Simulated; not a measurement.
**N: geometry relaxation**

- system: N (P4₂/mnm, 4 atoms in the cell)
- method: DFT, PBE, dispersion d3bjatm, plane waves, PAW, no spin polarisation

The structure derives from a Materials Project entry.

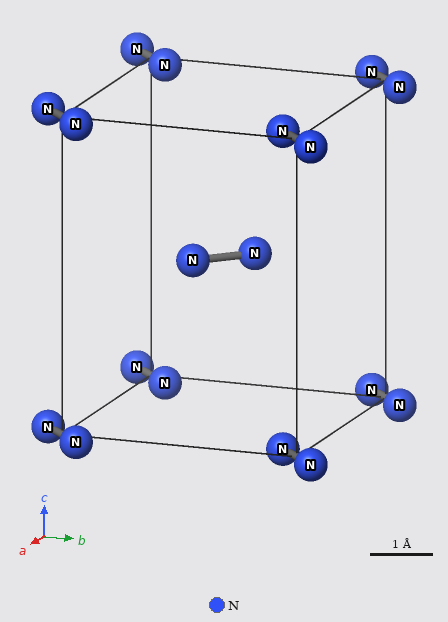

*The input geometry (ball-and-stick view of the cell of the calculation, seen slightly off an axis).*

Near neighbours in the crystal (not all of them lie inside the picture): N has 1 N at 1.11 Å.

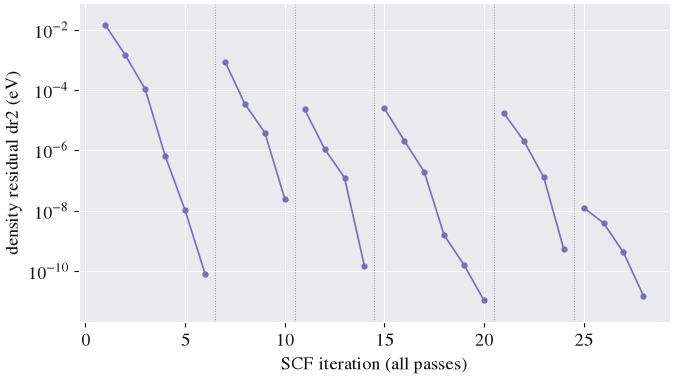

*Convergence of the self-consistent field: density residual dr2 against the SCF iteration. The dotted lines part the SCF passes of the relaxation: geometry steps, rejected trials and re-solves on a re-selected basis.*

The 6 passes take 4 to 6 iterations each, 28 in all.

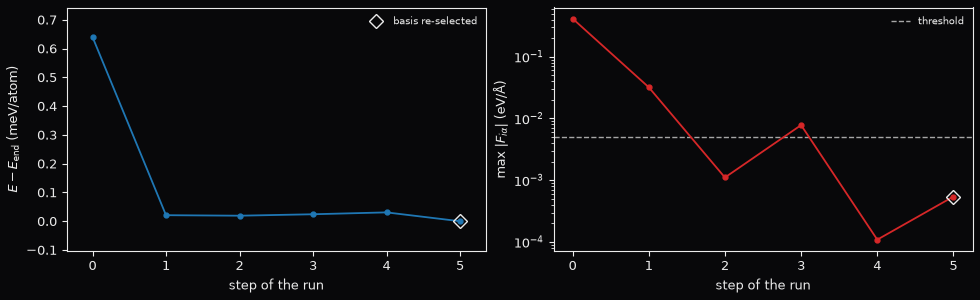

*Progress of the relaxation, step by step (the first geometry is step 0 here and step 1 in the log).*

Over 4 geometry steps the energy falls by 0.6 meV per atom. The largest force component goes from 0.42 to 0.00054 eV/Å. Pressure: −0.75 GPa at the start and 0.00 GPa at the end. The atoms keep their places relative to the cell (all moves are under 0.005 Å). Cell: a = b 4.084 → 4.095 Å (+0.3 %), c 5.346 → 5.363 Å (+0.3 %). Volume +0.9 %. Distances before and after: N1–N3 1.106 → 1.102 Å. The space group stays P4_2/mnm (No. 136). A last SCF at the same geometry on a re-selected plane-wave basis shifts the energy by next to nothing (0.0 meV per atom). (Atoms are counted from 1 in the order of the input.)

The input that produced these results follows, with the program's output.

Input file
```yaml
crystal:
  lattice:
    - [4.08406197, 0.0, 0.0]
    - [0.0, 4.08406197, 0.0]
    - [0.0, 0.0, 5.34591325]
  atoms:
    - { symbol: "N", position: [0.9042752, 0.9042752, 0.0] }
    - { symbol: "N", position: [0.5957248, 0.4042752, 0.5] }
    - { symbol: "N", position: [0.0957248, 0.0957248, 0.0] }
    - { symbol: "N", position: [0.4042752, 0.5957248, 0.5] }
basis:
  ecutwfc: "550 eV"
kpoints:
  mp_grid: { grid: [5, 5, 3] }
hamiltonian:
  xc: pbe
  dispersion: d3bjatm
scf:
  occupations: { method: gaussian, width: 0.02 }
output:
  forces: true
  eigenvalues: true
  stress: true
relax:
  adjacent_minimum: "off"
  f_tol: 0.005
  max_steps: 80
  cell: { stress_tol: 0.05 }
```

Launch command:
```bash
dft run input.yaml --threads 1 --pin off --max-ram 2560MiB --backend cpu --events-out ev --progress --plain --runs-dir out
```

The program's output
```
The last accepted step is kept in [file] (removed where the run ends without a failure and the disk answers)
Engine: dft, aarch64-unknown-linux-gnu
Pseudopotentials: kind: paw
Pseudopotential: N, paw, valence charge 5, recommended cutoff 420 eV (normal), N.paw
Functional definition: PBE
  parameter kappa = 0.804
  parameter beta = 0.06672455060314922
  exchange = pbe_x(kappa = kappa, mu = beta*pi^2/3)
  correlation = pbe_c(beta = beta)
Crystal: 4 atoms, lattice volume = 89.167 Å³
Basis set: ecut = 550 eV, 2581 PW (Γ), exchange–correlation on 64×64×90 points (8 copies of the dense FFT grid, shifted against one another)
Bands: 14, of which v1, the nominal top of the filled ones, is band 10 counted from 1 (9 counted from 0)
Symmetry: 16 space group operations
Space group: P42/mnm (ITA 136), of the structure as read, at distance tolerance 4.5e-5 Å
k-points: 12 of 75
Non-local potential: N, projectors of the file, l = 0: 2, l = 1: 2, l = 2: 1
PAW form: soft (Blöchl's): semilocal exchange-correlation on the pseudo side does not see the compensation charge
PAW one-centre angular grid: N, 110 points (default); XC on 64 Gauss nodes
Initial density: superposition of atomic densities (neutral atoms: chi_scale 0, normalization atom), corrected by the library's trained network
Initial wavefunctions: pseudopotential atomic-orbital guess
Functional: x = pbe(κ = 0.804, μ = 0.2195149727645171), c = pbe(β = 0.06672455060314922)
SCF iter   1: F=—  HF=-1536.286383 eV  |F-HF|=—  |Δ(HF+E_count)|=         —  Δρ=3.99e-3  dr2=1.42e-2  ethr=1.77e-3  ⟨swp⟩=5.8  Hψ=944  notcnv=0
preconditioner: auto → none  [insulator: Δε(μ)=6.930 eV  Ē_g=12.978 eV  σ=0.020 eV  W_gap=1.00  n_scr=14 (ndim 8)  ℏωp=17.6 eV  f_vac=0.275  D(μ)=0.00/eV (n_scr^D=0)  ε∞_Penn≈2.8]
SCF iter   2: F=—  HF=-1536.301803 eV  |F-HF|=—  |Δ(HF+E_count)|=   1.54e-2  Δρ=1.53e-3  dr2=1.45e-3  ethr=7.12e-5  ⟨swp⟩=2.4  Hψ=405  notcnv=0
SCF iter   3: F=—  HF=-1536.301624 eV  |F-HF|=—  |Δ(HF+E_count)|=   1.79e-4  Δρ=4.93e-4  dr2=1.06e-4  ethr=7.26e-6  ⟨swp⟩=2.1  Hψ=294  notcnv=0
SCF iter   4: F=—  HF=-1536.301780 eV  |F-HF|=—  |Δ(HF+E_count)|=   1.56e-4  Δρ=4.03e-5  dr2=6.56e-7  ethr=5.29e-7  ⟨swp⟩=2.2  Hψ=290  notcnv=0
SCF iter   5: F=—  HF=-1536.301823 eV  |F-HF|=—  |Δ(HF+E_count)|=   4.33e-5  Δρ=5.78e-6  dr2=1.04e-8  ethr=3.28e-9  ⟨swp⟩=2.0  Hψ=261  notcnv=0
SCF iter   6: F=-1536.301823 eV  HF=-1536.301823 eV  |F-HF|=6.71e-11  |Δ(HF+E_count)|=   1.88e-8  Δρ=5.27e-7  dr2=8.15e-11  ethr=5.18e-11  ⟨swp⟩=2.0  Hψ=610  notcnv=0
SCF 1 converged in 6 iterations: F = -1536.301823 eV  dr2 = 8.15e-11
  greatest PAW one-centre occupation: 0.856 electrons in one spin orbital (limit 2), on the N atom at site 3 (counted from 0), in its partial waves of l = 0
relax step   1: F+E_penalty+E_count = -1536.30182326 eV  Δ(F+E_penalty+E_count) = +0.000e0 eV  max|allowed force component| = 4.151e-1 eV/Å  Δτ_max = 0.0000 Å  P = -0.745 GPa  Ω = 89.167 Å³  (6 SCF iters, dr2 threshold 1.00e-7 eV, accepted)
Crystal: 4 atoms, lattice volume = 89.404 Å³
Basis set: ecut = 550 eV, 2605 PW (Γ), exchange–correlation on 64×64×90 points (8 copies of the dense FFT grid, shifted against one another)
Initial density: handed on by an earlier stage of this run
Initial wavefunctions: those handed on with the density
iter 1 solved again at ethr=3.23e-6 eV; its pass at ethr=3.10e-3 eV (dr2=6.45e-4 eV) is discarded
SCF iter   1: F=—  HF=-1536.304479 eV  |F-HF|=—  |Δ(HF+E_count)|=         —  Δρ=1.37e-3  dr2=8.87e-4  ethr=3.23e-6  ⟨swp⟩=2.9  Hψ=1034  notcnv=0
preconditioner: auto → none  [insulator: Δε(μ)=7.026 eV  Ē_g=13.067 eV  σ=0.020 eV  W_gap=1.00  n_scr=14 (ndim 8)  ℏωp=17.6 eV  f_vac=0.251  D(μ)=0.00/eV (n_scr^D=0)  ε∞_Penn≈2.8]
SCF iter   2: F=—  HF=-1536.304222 eV  |F-HF|=—  |Δ(HF+E_count)|=   2.57e-4  Δρ=4.26e-4  dr2=3.48e-5  ethr=3.23e-6  ⟨swp⟩=2.0  Hψ=336  notcnv=0
SCF iter   3: F=—  HF=-1536.304295 eV  |F-HF|=—  |Δ(HF+E_count)|=   7.33e-5  Δρ=1.50e-4  dr2=3.90e-6  ethr=1.74e-7  ⟨swp⟩=1.8  Hψ=221  notcnv=0
SCF iter   4: F=-1536.304300 eV  HF=-1536.304300 eV  |F-HF|=1.75e-9  |Δ(HF+E_count)|=   4.53e-6  Δρ=8.69e-6  dr2=2.52e-8  ethr=2.00e-9  ⟨swp⟩=3.1  Hψ=688  notcnv=0
SCF 2 converged in 4 iterations: F = -1536.304300 eV  dr2 = 2.52e-8
relax step   2: F+E_penalty+E_count = -1536.30429993 eV  Δ(F+E_penalty+E_count) = -2.477e-3 eV  max|allowed force component| = 3.204e-2 eV/Å  Δτ_max = 0.0027 Å  P = +0.077 GPa  Ω = 89.404 Å³  energy of the carried Pulay correction = -3.942e-5 eV  (4 SCF iters, dr2 threshold 4.00e-7 eV, accepted)
Crystal: 4 atoms, lattice volume = 89.527 Å³
iter 1 solved again at ethr=1.51e-7 eV; its pass at ethr=3.10e-3 eV (dr2=3.01e-5 eV) is discarded
SCF iter   1: F=—  HF=-1536.304262 eV  |F-HF|=—  |Δ(HF+E_count)|=         —  Δρ=1.84e-4  dr2=2.29e-5  ethr=1.51e-7  ⟨swp⟩=2.0  Hψ=1007  notcnv=0
preconditioner: auto → none  [insulator: Δε(μ)=7.017 eV  Ē_g=13.054 eV  σ=0.020 eV  W_gap=1.00  n_scr=14 (ndim 8)  ℏωp=17.6 eV  f_vac=0.252  D(μ)=0.00/eV (n_scr^D=0)  ε∞_Penn≈2.8]
SCF iter   2: F=—  HF=-1536.304307 eV  |F-HF|=—  |Δ(HF+E_count)|=   4.47e-5  Δρ=6.07e-5  dr2=1.12e-6  ethr=1.14e-7  ⟨swp⟩=2.2  Hψ=287  notcnv=0
SCF iter   3: F=—  HF=-1536.304307 eV  |F-HF|=—  |Δ(HF+E_count)|=   3.11e-7  Δρ=2.09e-5  dr2=1.25e-7  ethr=3.21e-10  ⟨swp⟩=6.0  Hψ=824  notcnv=0
SCF iter   4: F=-1536.304307 eV  HF=-1536.304307 eV  |F-HF|=9.23e-11  |Δ(HF+E_count)|=   2.83e-8  Δρ=9.61e-7  dr2=1.46e-10  ethr=3.21e-10  ⟨swp⟩=4.0  Hψ=576  notcnv=0
SCF 3 converged in 4 iterations: F = -1536.304307 eV  dr2 = 1.46e-10
relax step   3: F+E_penalty+E_count = -1536.30430660 eV  Δ(F+E_penalty+E_count) = -6.664e-6 eV  max|allowed force component| = 1.107e-3 eV/Å  Δτ_max = 0.0001 Å  P = +0.017 GPa  Ω = 89.527 Å³  energy of the carried Pulay correction = -5.987e-5 eV  (4 SCF iters, dr2 threshold 6.41e-8 eV, accepted)
Crystal: 4 atoms, lattice volume = 89.727 Å³
iter 1 solved again at ethr=1.87e-7 eV; its pass at ethr=3.10e-3 eV (dr2=3.73e-5 eV) is discarded
SCF iter   1: F=—  HF=-1536.304235 eV  |F-HF|=—  |Δ(HF+E_count)|=         —  Δρ=2.10e-4  dr2=2.48e-5  ethr=1.87e-7  ⟨swp⟩=2.8  Hψ=1049  notcnv=0
preconditioner: auto → none  [insulator: Δε(μ)=7.020 eV  Ē_g=13.052 eV  σ=0.020 eV  W_gap=1.00  n_scr=14 (ndim 8)  ℏωp=17.5 eV  f_vac=0.253  D(μ)=0.00/eV (n_scr^D=0)  ε∞_Penn≈2.8]
SCF iter   2: F=—  HF=-1536.304285 eV  |F-HF|=—  |Δ(HF+E_count)|=   4.98e-5  Δρ=8.91e-5  dr2=2.10e-6  ethr=1.24e-7  ⟨swp⟩=2.5  Hψ=280  notcnv=0
SCF iter   3: F=—  HF=-1536.304287 eV  |F-HF|=—  |Δ(HF+E_count)|=   2.64e-6  Δρ=2.74e-5  dr2=1.95e-7  ethr=1.05e-8  ⟨swp⟩=1.0  Hψ=168  notcnv=0
SCF iter   4: F=—  HF=-1536.304287 eV  |F-HF|=—  |Δ(HF+E_count)|=   2.60e-8  Δρ=2.52e-6  dr2=1.55e-9  ethr=9.73e-10  ⟨swp⟩=2.5  Hψ=259  notcnv=0
SCF iter   5: F=—  HF=-1536.304287 eV  |F-HF|=—  |Δ(HF+E_count)|=  2.67e-10  Δρ=9.61e-7  dr2=1.58e-10  ethr=7.77e-12  ⟨swp⟩=2.0  Hψ=267  notcnv=0
SCF iter   6: F=-1536.304287 eV  HF=-1536.304287 eV  |F-HF|=7.50e-12  |Δ(HF+E_count)|=  5.68e-12  Δρ=1.65e-7  dr2=1.06e-11  ethr=1.00e-12  ⟨swp⟩=5.0  Hψ=638  notcnv=0
SCF 4 converged in 6 iterations: F = -1536.304287 eV  dr2 = 1.06e-11
  greatest PAW one-centre occupation: 0.856 electrons in one spin orbital (limit 2), on the N atom at site 2 (counted from 0), in its partial waves of l = 0
relax step   4: F+E_penalty+E_count = -1536.30428735 eV  Δ(F+E_penalty+E_count) = +1.925e-5 eV  max|allowed force component| = 7.811e-3 eV/Å  Δτ_max = 0.0003 Å  P = -0.006 GPa  Ω = 89.727 Å³  energy of the carried Pulay correction = -9.300e-5 eV  (6 SCF iters, accepted)
Crystal: 4 atoms, lattice volume = 89.933 Å³
iter 1 solved again at ethr=1.41e-7 eV; its pass at ethr=3.10e-3 eV (dr2=2.81e-5 eV) is discarded
SCF iter   1: F=—  HF=-1536.304200 eV  |F-HF|=—  |Δ(HF+E_count)|=         —  Δρ=1.98e-4  dr2=1.73e-5  ethr=1.41e-7  ⟨swp⟩=2.2  Hψ=1006  notcnv=0
preconditioner: auto → none  [insulator: Δε(μ)=7.026 eV  Ē_g=13.053 eV  σ=0.020 eV  W_gap=1.00  n_scr=14 (ndim 8)  ℏωp=17.5 eV  f_vac=0.254  D(μ)=0.00/eV (n_scr^D=0)  ε∞_Penn≈2.8]
SCF iter   2: F=—  HF=-1536.304259 eV  |F-HF|=—  |Δ(HF+E_count)|=   5.94e-5  Δρ=9.23e-5  dr2=2.08e-6  ethr=8.67e-8  ⟨swp⟩=2.7  Hψ=264  notcnv=0
SCF iter   3: F=—  HF=-1536.304261 eV  |F-HF|=—  |Δ(HF+E_count)|=   2.15e-6  Δρ=2.29e-5  dr2=1.28e-7  ethr=1.04e-8  ⟨swp⟩=1.0  Hψ=168  notcnv=0
SCF iter   4: F=-1536.304261 eV  HF=-1536.304261 eV  |F-HF|=3.80e-11  |Δ(HF+E_count)|=   3.15e-9  Δρ=1.76e-6  dr2=5.43e-10  ethr=1.91e-11  ⟨swp⟩=3.8  Hψ=765  notcnv=0
SCF 5 converged in 4 iterations: F = -1536.304261 eV  dr2 = 5.43e-10
relax step   5: F+E_penalty+E_count = -1536.30426149 eV  Δ(F+E_penalty+E_count) = +2.586e-5 eV  max|allowed force component| = 1.094e-4 eV/Å  Δτ_max = 0.0004 Å  P = +0.002 GPa  Ω = 89.933 Å³  energy of the carried Pulay correction = -1.271e-4 eV  (4 SCF iters, dr2 threshold 3.81e-9 eV, accepted)
Initial wavefunctions: pseudopotential atomic-orbital guess (no wavefunctions were taken with the density)
iter 1 solved again at ethr=2.20e-8 eV; its pass at ethr=3.10e-3 eV (dr2=4.41e-6 eV) is discarded
SCF iter   1: F=—  HF=-1536.304314 eV  |F-HF|=—  |Δ(HF+E_count)|=         —  Δρ=1.36e-5  dr2=1.26e-8  ethr=2.20e-8  ⟨swp⟩=3.0  Hψ=1435  notcnv=0
preconditioner: auto → none  [insulator: Δε(μ)=7.027 eV  Ē_g=13.054 eV  σ=0.020 eV  W_gap=1.00  n_scr=14 (ndim 8)  ℏωp=17.5 eV  f_vac=0.254  D(μ)=0.00/eV (n_scr^D=0)  ε∞_Penn≈2.8]
SCF iter   2: F=—  HF=-1536.304383 eV  |F-HF|=—  |Δ(HF+E_count)|=   6.91e-5  Δρ=7.23e-6  dr2=3.90e-9  ethr=6.30e-11  ⟨swp⟩=2.0  Hψ=288  notcnv=0
SCF iter   3: F=—  HF=-1536.304384 eV  |F-HF|=—  |Δ(HF+E_count)|=   9.89e-7  Δρ=9.04e-7  dr2=4.13e-10  ethr=1.95e-11  ⟨swp⟩=2.0  Hψ=288  notcnv=0
SCF iter   4: F=-1536.304384 eV  HF=-1536.304384 eV  |F-HF|=3.39e-11  |Δ(HF+E_count)|=  1.04e-10  Δρ=2.56e-7  dr2=1.52e-11  ethr=1.00e-12  ⟨swp⟩=3.0  Hψ=720  notcnv=0
SCF 6 converged in 4 iterations: F = -1536.304384 eV  dr2 = 1.52e-11
relax step   6: F+E_penalty+E_count = -1536.30438408 eV  Δ(F+E_penalty+E_count) = -1.226e-4 eV  max|allowed force component| = 5.438e-4 eV/Å  Δτ_max = 0.0000 Å  P = +0.003 GPa  Ω = 89.933 Å³  stress off target by 3.80e-3 GPa  SCF on the basis re-selected at this cell (its energy is not comparable with the rows above)  (4 SCF iters)
basis re-selected at this cell: Δ(F+E_penalty+E_count) = -1.226e-4 eV, ΔP = +0.000 GPa vs the last step (what re-selecting the basis moved, of the pressure what is left beyond the Pulay correction that the steps carried, after the strain that the cell walked since its last selection, with what the two solves' SCF thresholds leave and, on support functions, any second-order correction that the steps lacked; it is no measure of the basis error at this ecutwfc). This SCF's stress stands 3.80e-3 GPa from its target on what of the cell is left free (relax.cell.stress_tol is 5.00e-2 GPa) and its largest allowed force component is 5.44e-4 eV/Å (relax.f_tol is 5.00e-3 eV/Å): within both
SCF converged after 4 iterations
Free energy (F): -1536.304384 eV
Harris-Foulkes:  -1536.304384 eV  (|F-HF|=3.39e-11)
Internal energy: -1536.304384 eV  (E = F + TS)
E sigma→0 (E₀):  -1536.304384 eV
Fermi energy:    -2.062850 eV
--- Per-component energies (eV) ---
  E_band       = -211.558200
  E_kinetic    = 501.276921
  E_local      = -1487.770727  (includes V_loc(G=0)·N_el)
  E_nonlocal   = 192.315025
  E_hartree    = 475.557315
  E_xc         = -230.298846
  E_vxc        = -291.279674  (∫ρ·V_xc dr)
  E_paw        = -509.457964  (= ΣΔE_a)
  E_vpaw       = -77.214489  (= ΣTr[D̂ρ^β])
  E_aug_tail   = 0.000039  (compensation charges beyond the density's cutoff)
  E_ewald      = -477.715086
  E_disp       = -0.211059  (pairwise vdW)
  E_smearing   = -0.000000  (= −TS)
  E_closure    = 0.000000  (closes the sum)
  Σ components = -1536.304384   (vs F -1536.304384, Δ=0.00e0)
--- Forces (eV/Å), atoms counted from 1 ---
  atom   1  N      0.00054377     0.00054377     0.00000000
  atom   2  N     -0.00054377     0.00054377     0.00000000
  atom   3  N     -0.00054377    -0.00054377     0.00000000
  atom   4  N      0.00054377    -0.00054377     0.00000000
  max |Σ_I F_I| component: 2.78e-17 eV/Å
--- Stress (GPa, compression-positive) ---
        0.003801       0.000000       0.000000
        0.000000       0.003801       0.000000
        0.000000       0.000000       0.000212
  P = ⅓ Tr σ = 0.0026 GPa (0.026 kbar)
--- Band table (eV; the first three rows and the last of 12) ---
  k-point 0: bands = ["-23.7459", "-23.6837", "-8.9027", "-8.9027", "-7.4929", "-6.9361", "-6.9361", "-6.8441", "-6.5123", "-5.7362", "1.4507", "2.3178", "2.6820", "2.6820"]
  k-point 1: bands = ["-23.7302", "-23.6991", "-8.8960", "-8.8960", "-7.4270", "-7.1742", "-6.9458", "-6.9458", "-6.1486", "-5.8322", "1.6499", "2.0818", "2.6733", "2.6733"]
  k-point 2: bands = ["-23.7358", "-23.6855", "-8.9864", "-8.9827", "-7.4208", "-7.0966", "-6.9952", "-6.8936", "-6.2235", "-5.6981", "1.7194", "2.4487", "2.6066", "2.6156"]
  k-point 11: bands = ["-23.6946", "-23.6916", "-9.2555", "-9.2409", "-7.3567", "-7.2822", "-7.1083", "-7.0639", "-5.5997", "-5.5765", "2.2740", "2.2833", "3.0572", "3.1219"]
--- Relaxed structure (5 steps of the walk, 5 accepted, 1 SCFs on fresh bases) ---
  F+E_penalty+E_count = -1536.30438408 eV   max|allowed force component| = 5.438e-4 eV/Å   (the final SCF, on the basis selected at the relaxed cell)
  cell:  # Å, volume = 89.9334 Å³
    - [4.095167178975933, -1.6505748906288847e-34, 0.0]
    - [1.1003832604192565e-35, 4.095167178975933, 0.0]
    - [0.0, 0.0, 5.362630566079664]
  atoms:
    - { symbol: N, position: [0.9048980565661844, 0.9048980565661844, 0.0] }
    - { symbol: N, position: [0.5951019434338156, 0.4048980565661844, 0.5] }
    - { symbol: N, position: [0.0951019434338156, 0.0951019434338156, 0.0] }
    - { symbol: N, position: [0.4048980565661844, 0.5951019434338156, 0.5] }
```

Trajectory as extended XYZ (Å, eV, eV/Å), 6 frames, from step=1 to step=6
```
4
Lattice="4.0841 0.0000 0.0000 0.0000 4.0841 0.0000 0.0000 0.0000 5.3459" Properties=species:S:1:pos:R:3:forces:R:3 step=1 energy=-1536.30182 pressure_GPa=-0.75
N     3.6931    3.6931    0.0000    0.4150   0.4150   0.0000
N     2.4330    1.6511    2.6730   -0.4150   0.4150   0.0000
N     0.3909    0.3909    0.0000   -0.4150  -0.4150   0.0000
N     1.6511    2.4330    2.6730    0.4150  -0.4150   0.0000
4
Lattice="4.0875 0.0000 0.0000 0.0000 4.0875 0.0000 0.0000 0.0000 5.3511" Properties=species:S:1:pos:R:3:forces:R:3 step=2 energy=-1536.30430 pressure_GPa=0.08
N     3.6982    3.6982    0.0000   -0.0320  -0.0320   0.0000
N     2.4331    1.6544    2.6755    0.0320  -0.0320   0.0000
N     0.3893    0.3893    0.0000    0.0320   0.0320   0.0000
N     1.6544    2.4331    2.6755   -0.0320   0.0320   0.0000
4
Lattice="4.0893 0.0000 0.0000 0.0000 4.0893 0.0000 0.0000 0.0000 5.3538" Properties=species:S:1:pos:R:3:forces:R:3 step=3 energy=-1536.30431 pressure_GPa=0.02
N     3.6998    3.6998    0.0000   -0.0011  -0.0011   0.0000
N     2.4341    1.6552    2.6769    0.0011  -0.0011   0.0000
N     0.3894    0.3894    0.0000    0.0011   0.0011   0.0000
N     1.6552    2.4341    2.6769   -0.0011   0.0011   0.0000
4
Lattice="4.0922 0.0000 0.0000 0.0000 4.0922 0.0000 0.0000 0.0000 5.3582" Properties=species:S:1:pos:R:3:forces:R:3 step=4 energy=-1536.30429 pressure_GPa=-0.01
N     3.7027    3.7027    0.0000    0.0078   0.0078   0.0000
N     2.4356    1.6566    2.6791   -0.0078   0.0078   0.0000
N     0.3895    0.3895    0.0000   -0.0078  -0.0078   0.0000
N     1.6566    2.4356    2.6791    0.0078  -0.0078   0.0000
4
Lattice="4.0952 0.0000 0.0000 0.0000 4.0952 0.0000 0.0000 0.0000 5.3626" Properties=species:S:1:pos:R:3:forces:R:3 step=5 energy=-1536.30426 pressure_GPa=0.00
N     3.7057    3.7057    0.0000    0.0001   0.0001   0.0000
N     2.4370    1.6581    2.6813   -0.0001   0.0001   0.0000
N     0.3895    0.3895    0.0000   -0.0001  -0.0001   0.0000
N     1.6581    2.4370    2.6813    0.0001  -0.0001   0.0000
4
Lattice="4.0952 0.0000 0.0000 0.0000 4.0952 0.0000 0.0000 0.0000 5.3626" Properties=species:S:1:pos:R:3:forces:R:3 step=6 energy=-1536.30438 pressure_GPa=0.00
N     3.7057    3.7057    0.0000    0.0005   0.0005   0.0000
N     2.4370    1.6581    2.6813   -0.0005   0.0005   0.0000
N     0.3895    0.3895    0.0000   -0.0005  -0.0005   0.0000
N     1.6581    2.4370    2.6813    0.0005  -0.0005   0.0000
```

Key numbers

- outcome: converged
- space group (tolerance 0.01 Å): P4₂/mnm (136)
- electrons treated: 20
- free energy: −1536.3044 eV
- Fermi energy: −2.063 eV
- gap on the k-point mesh: 7.03 eV
- pressure: 0.00 GPa
- final volume: 89.93 Å³
- largest force (length of the vector) at the end: 0.001 eV/Å
- final cell: a = 4.095 Å, b = 4.095 Å, c = 5.363 Å, α = 90.00°, β = 90.00°, γ = 90.00°
- hardware: 1 thread of Arm Neoverse V2, 24 GiB of memory available, shared host
- wall time: 7.9 s
- peak memory: 0.31 GiB

Remarks

Settings noted for this run: kpoints.mp_grid.grid set to [5, 5, 3] (from [6, 6, 4]); hamiltonian.dispersion set to d3bjatm; basis.ecutwfc set to 550 eV (from 420). These settings are looser than, or depart from, a standard set-up, so the numbers are not reference values for this system.
